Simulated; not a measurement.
GaSe: space group R3m (No. 160), a = 3.774 Å, b = 3.774 Å, c = 26.114 Å, α = 90.00°, β = 90.00°, γ = 120.00°. Geometry: the structure of a calculation's input, shown in its standard cell. Forms under 0.4 % of the area are left out. Forms are taken in the Laue class: a face and its opposite count as one form.

### Estimate the growth shape by the BFDH rule (face distance proportional to 1/d, absences counted).

The forms computed, by share of the surface:

| form | faces | d (Å) | share of area (%) |
| --- | --- | --- | --- |
| {003} | 2 | 8.705 | 55.2 |
| {101} | 6 | 3.243 | 30.1 |
| {012} | 6 | 3.171 | 14.7 |

The crystal is plate-like. Widths along a, b and c stand as 1.00 : 1.00 : 0.32.

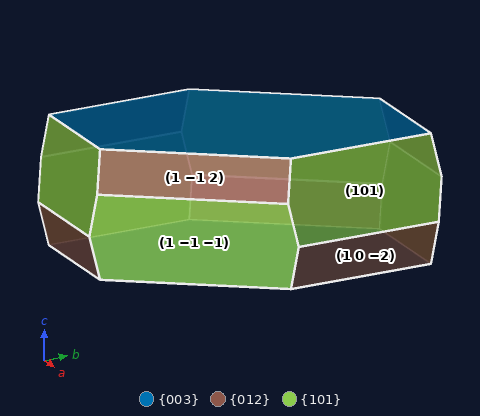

The computed shape, faces indexed. The rule is geometric and ignores bonding and growth conditions.

Cost: the PBE+D3(BJ) single point behind this (4 atoms in its input) was stopped at its time limit after 12 s of wall time on one thread (processor not recorded). The program was a development build.
